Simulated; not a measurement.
System: SnAu (space group P6_3/mmc).

Computed with an electronic-structure code: third-order Birch-Murnaghan fit to density functional energies at scaled volumes of the given relaxed cell, shape and atoms relaxed at each volume; energies count from the fitted minimum; plane waves with PAW datasets, Γ-centred k mesh. All runs: no spin polarisation.

k mesh 12×12×8; occupations Gaussian; smearing width 0.1 eV.

Settings that differ: r2SCAN: wave cutoff 500 eV; PBEsol: wave cutoff 420 eV.

What does the calculation give for the pressure against volume, with one curve for each functional? The cases: r2SCAN; PBEsol.

The fitted equilibrium volumes, smallest first, are PBEsol 22.59, r2SCAN 23.03 Å³/atom. The fitted bulk moduli, smallest first, are r2SCAN 84.4, PBEsol 88.7 GPa. For r2SCAN, the pressure falls from 15.18 GPa at volume 20.264 Å³/atom to −6.27 GPa at 25.330 Å³/atom, and changes sign near 23.03 Å³/atom. For PBEsol, the pressure falls from 15.86 GPa at volume 19.883 Å³/atom to −6.63 GPa at 24.853 Å³/atom, and changes sign near 22.58 Å³/atom.

r2SCAN:
```tsv
volume (Å³/atom)	pressure (GPa)
20.264	15.18
20.955	10.22
21.646	6.16
22.336	2.79
23.027	0.00
23.718	-2.31
24.409	-4.21
25.330	-6.27
```

PBEsol:
```tsv
volume (Å³/atom)	pressure (GPa)
19.883	15.86
20.560	10.67
21.238	6.40
21.916	2.87
22.594	-0.04
23.272	-2.45
23.950	-4.47
24.853	-6.63
```

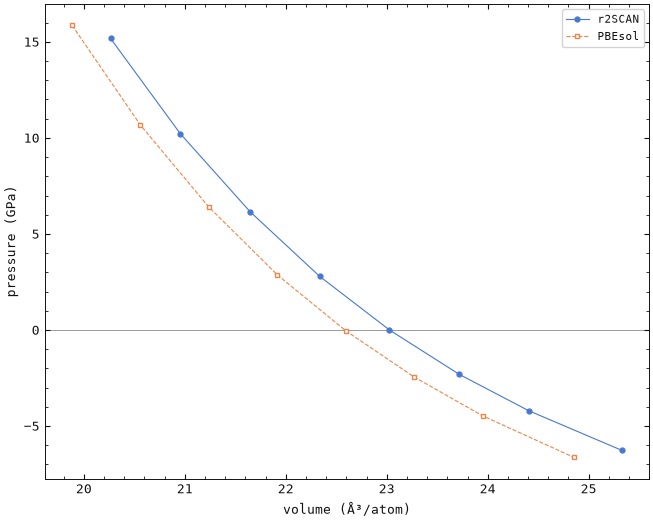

Wall-clock times with 4 atoms in the input, where recorded: PBEsol fixed-volume relaxation (7 runs), 21 to 73 s each; PBEsol cell relaxation, 25 s; r2SCAN fixed-volume relaxation (7 runs), 43 s to 2.8 min each; r2SCAN cell relaxation, 4.4 min. They ran on one thread of various AMD EPYC, Arm Neoverse and Intel Xeon processors. Each time covers all that its run computed. The hosts were shared with other jobs. The program was a development build.
